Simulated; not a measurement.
The input:

```
crystal:
  lattice:
    - [0.0, 3.1689705495, 3.1689705495]
    - [3.1689705495, 0.0, 3.1689705495]
    - [3.1689705495, 3.1689705495, 0.0]
  atoms:
    - { symbol: Mg, position: [0.25, 0.25, 0.25] }
    - { symbol: Mg, position: [0.75, 0.75, 0.75] }
    - { symbol: Si, position: [0.0, 0.0, 0.0] }
kpoints:
  mp_grid: { grid: [8, 8, 8] }
  band_path:
    path:
      - [[0.0, 0.0, 0.0], [0.5, 1.12552652899e-34, 0.5], [0.625, 0.25, 0.625]]
      - [[0.375, 0.375, 0.75], [0.0, 0.0, 0.0], [0.5, 0.5, 0.5], [0.5, 0.25, 0.75], [0.5, 1.12552652899e-34, 0.5]]
    npoints: 10
hamiltonian:
  xc: pbe
scf:
  occupations: { method: fermi_dirac, width: 0.02 }
  n_extra_bands: 4
output:
  forces: true
  stress: true
  eigenvalues: true
```

Run as:
```bash
dft run input.yaml --threads 2 --pin off --max-ram 2211MiB --backend cpu --events-out ev --progress --plain --runs-dir out
```

What does the calculation give for the electronic structure? The path is Γ–X–U|K–Γ–L–W–X.

The bands leave a gap. The gap along this path is 0.20 eV and indirect, from the valence-band top at Γ to the conduction-band bottom at X; the smallest direct gap is 1.91 eV, at Γ. Three bands meet at the valence-band top at Γ: it is triply degenerate (spin aside). The direct gaps are 1.99 eV at L, 2.15 eV at X and 1.91 eV at Γ.

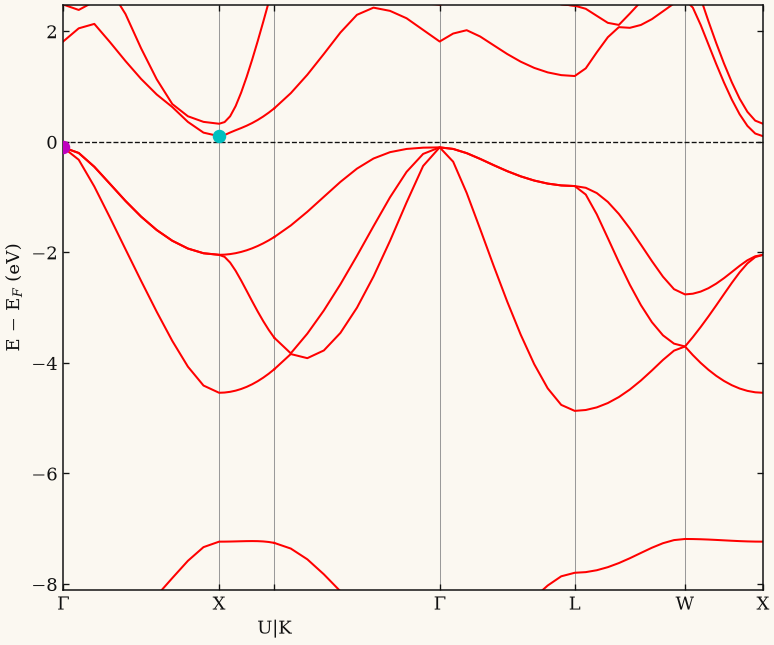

Band structure. Energies are counted from the Fermi level.

Run time: the PBE band structure behind this (3 atoms in its input) took 1 s of wall time on 2 threads of Intel Xeon Platinum 8488C (Sapphire Rapids), with a peak memory of 0.37 GiB. The host was shared, and the program was a development build.
